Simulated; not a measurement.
A series of calculations on AlN

### Vibrations

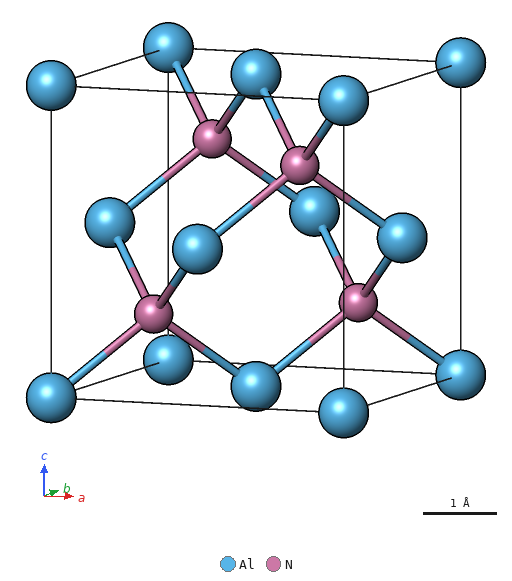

Phonons of a crystal of AlN relaxed at 2 GPa, space group F-43m (No. 216), at the zone centre. The picture is a ball-and-stick view of the conventional cell (4 times the calculation's cell), seen slightly off an axis. Lengths and directions refer to the drawn axes.

Theory: DFT PBEsol, scalar-relativistic, plane waves, PAW. Settings: plane-wave cutoff 420 eV; k-point mesh 10 × 10 × 10; occupations fixed; target pressure 2 GPa; no spin polarisation.

Frequencies are those without the non-analytic (LO–TO) term.

Which optical modes does it have, at what frequencies, and is it stable there?

Answer. The calculation's cell holds 2 atoms, so there are 3 optical modes, in 1 level. The optical modes span T₂. No level is unstable.

```csv
level,symmetry,frequency (cm⁻¹),activity
1,T₂,658,infrared- and Raman-active
```

The displacement patterns (one member of each degenerate set):

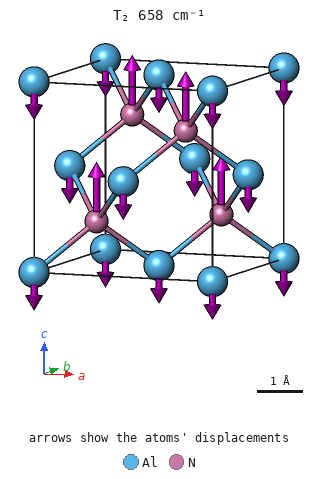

### One mode

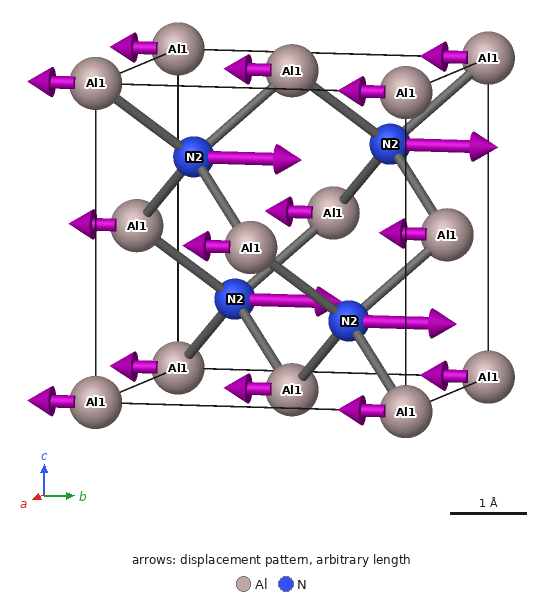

One vibrational mode of crystalline AlN relaxed at 12 GPa at the zone centre. Displacements are drawn as purple arrows; their common scale and sign are arbitrary. Style: ball-and-stick. Shown: the conventional cell (4 times the calculation's cell), slightly off an axis. Lengths and directions refer to the drawn axes.

Theory: DFT LDA, scalar-relativistic, plane waves, PAW.

Input
```yaml
crystal:
  lattice:
    - [0.0, 2.1340533238, 2.1340533238]
    - [2.1340533238, 0.0, 2.1340533238]
    - [2.1340533238, 2.1340533238, 0.0]
  atoms:
    - { symbol: Al, position: [0.0, 0.0, 0.0] }
    - { symbol: "N", position: [0.75, 0.75, 0.75] }
basis:
  ecutwfc: 420
kpoints:
  mp_grid: { grid: [10, 10, 10] }
hamiltonian:
  xc: lda
scf:
  occupations: { method: fixed }
output:
  eigenvalues: true
phonons:
  method: dfpt
  dielectric: true
  rigid_motions: translations
  eigenvectors: true
```

Run as
```bash
dft run input.yaml --threads 1 --pin off --max-ram 3072MiB --backend cpu --events-out ev --progress --plain --runs-dir out
```

Frequencies are those without the non-analytic (LO–TO) term.

Q: What mode is this, and where does it lie in the spectrum?

A: This is the T₂ mode (triply degenerate; one member of the set is drawn) at 714 cm⁻¹, the only optical level, infrared- and Raman-active by symmetry. The N sublattice moves against the Al sublattice, along b; the kinetic energy is shared as N 66 %, Al 34 %. Its infrared intensity is 48 (D/Å)²/amu for the set. The value is the transverse one; the longitudinal partner lies at 952 cm⁻¹.

### One mode

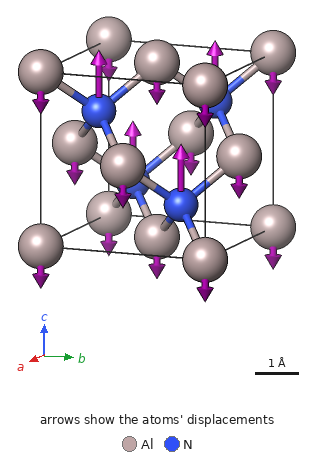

One vibrational mode of crystalline AlN relaxed at 50 GPa at the zone centre. The purple arrows give the relative displacements of the atoms. The picture is a ball-and-stick view of the conventional cell (4 times the calculation's cell), seen slightly off an axis. Lengths and directions refer to the drawn axes.

These are results of DFT PBE, scalar-relativistic, plane waves, PAW, not measurements. Set-up: plane-wave cutoff 420 eV; k-point mesh 10 × 10 × 10; occupations fixed; target pressure 50 GPa; no spin polarisation.

Frequencies are those without the non-analytic (LO–TO) term.

Q: Describe the mode and give its frequency.

A: This is the T₂ mode (triply degenerate; one member of the set is drawn) at 816 cm⁻¹, the only optical level, infrared- and Raman-active by symmetry. The N sublattice moves against the Al sublattice, along c; the kinetic energy is shared as N 66 %, Al 34 %. Its infrared intensity is 48 (D/Å)²/amu for the set. The value is the transverse one; the longitudinal partner lies at 1051 cm⁻¹.

### Softest mode

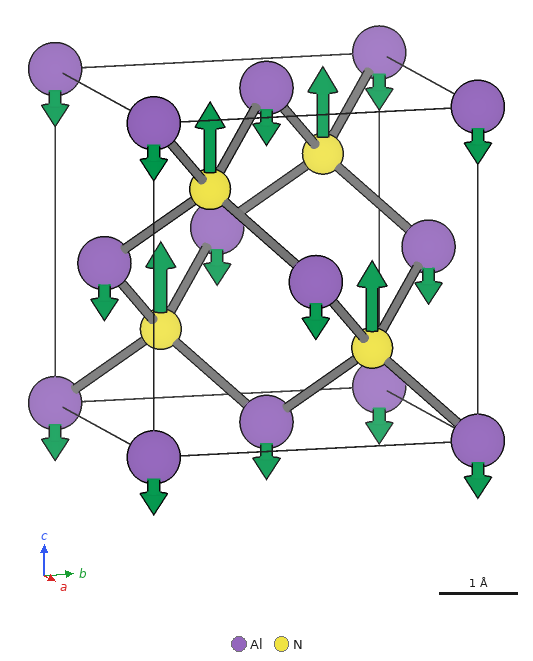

The lowest optical mode of a crystal of AlN relaxed at 2 GPa, space group F-43m (No. 216), at the zone centre. Displacements are drawn as green arrows; their common scale and sign are arbitrary. Style: ball-and-stick. Shown: the conventional cell (4 times the calculation's cell), slightly off an axis. Lengths and directions refer to the drawn axes.

Theory: DFT PBE, scalar-relativistic, plane waves, PAW.

Input file:
```yaml
crystal:
  lattice:
    - [0.0, 2.1941407968, 2.1941407968]
    - [2.1941407968, 0.0, 2.1941407968]
    - [2.1941407968, 2.1941407968, 0.0]
  atoms:
    - { symbol: Al, position: [0.0, 0.0, 0.0] }
    - { symbol: "N", position: [0.75, 0.75, 0.75] }
basis:
  ecutwfc: 420
kpoints:
  mp_grid: { grid: [10, 10, 10] }
hamiltonian:
  xc: pbe
scf:
  occupations: { method: fixed }
output:
  eigenvalues: true
phonons:
  method: dfpt
  dielectric: true
  rigid_motions: translations
  eigenvectors: true
```

Launched with:
```bash
dft run input.yaml --threads 1 --pin off --max-ram 3072MiB --backend cpu --events-out ev --progress --plain --runs-dir out
```

Frequencies are those without the non-analytic (LO–TO) term.

Q: Is the structure stable against all modes at this point?

A: Yes: this softest mode has a real frequency, and so have all others here. That speaks for this wave vector alone: the rest of the zone isn't judged here. This is the T₂ mode (triply degenerate; one member of the set is drawn) at 19.3 THz, the only optical level, infrared- and Raman-active by symmetry. The N sublattice moves against the Al sublattice, along c; the kinetic energy is shared as N 66 %, Al 34 %. Its infrared intensity is 49 (D/Å)²/amu for the set. The value is the transverse one; the longitudinal partner lies at 878 cm⁻¹.

### Softest mode

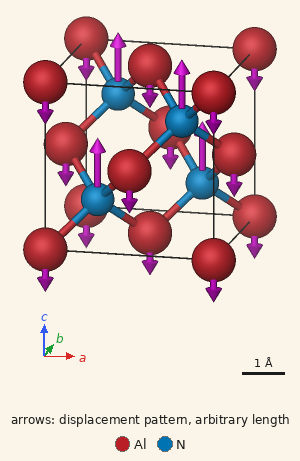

The lowest optical mode of crystalline AlN relaxed at 40 GPa, space group F-43m (No. 216), at the zone centre. The purple arrows give the relative displacements of the atoms. A ball-and-stick model of the conventional cell (4 times the calculation's cell), seen slightly off an axis. Lengths and directions refer to the drawn axes.

These are results of an electronic-structure code, DFT PBE, scalar-relativistic, plane waves, PAW, not measurements.

The input:
```yaml
crystal:
  lattice:
    - [0.0, 2.0913710329, 2.0913710329]
    - [2.0913710329, 0.0, 2.0913710329]
    - [2.0913710329, 2.0913710329, 0.0]
  atoms:
    - { symbol: Al, position: [0.0, 0.0, 0.0] }
    - { symbol: "N", position: [0.75, 0.75, 0.75] }
basis:
  ecutwfc: 420
kpoints:
  mp_grid: { grid: [10, 10, 10] }
hamiltonian:
  xc: pbe
scf:
  occupations: { method: fixed }
output:
  eigenvalues: true
phonons:
  method: dfpt
  dielectric: true
  rigid_motions: translations
  eigenvectors: true
```

Command:
```bash
dft run input.yaml --threads 1 --pin off --max-ram 3072MiB --backend cpu --events-out ev --progress --plain --runs-dir out
```

Frequencies are those without the non-analytic (LO–TO) term.

Is the structure stable against all modes at this point?

Answer. Yes: this softest mode has a real frequency, and so have all others here. That speaks for this wave vector alone: the rest of the zone isn't judged here. This is the T₂ mode (triply degenerate; one member of the set is drawn) at 786 cm⁻¹, the only optical level, infrared- and Raman-active by symmetry. The N sublattice moves against the Al sublattice, along c; the kinetic energy is shared as N 66 %, Al 34 %. Its infrared intensity is 48 (D/Å)²/amu for the set. The value is the transverse one; the longitudinal partner lies at 1021 cm⁻¹.

Wall time of the runs: PBE phonon run (3 runs), 9 to 28 s each; PBEsol phonon run, 32 s; LDA phonon run, 37 s. They ran on one thread of AMD EPYC 9R45 (Zen 5) or Intel Xeon Platinum 8259CL (Skylake/Cascade Lake). The times give a sense of scale, and aren't a controlled comparison. The hosts were shared, so the times are rough. The program was a development build.
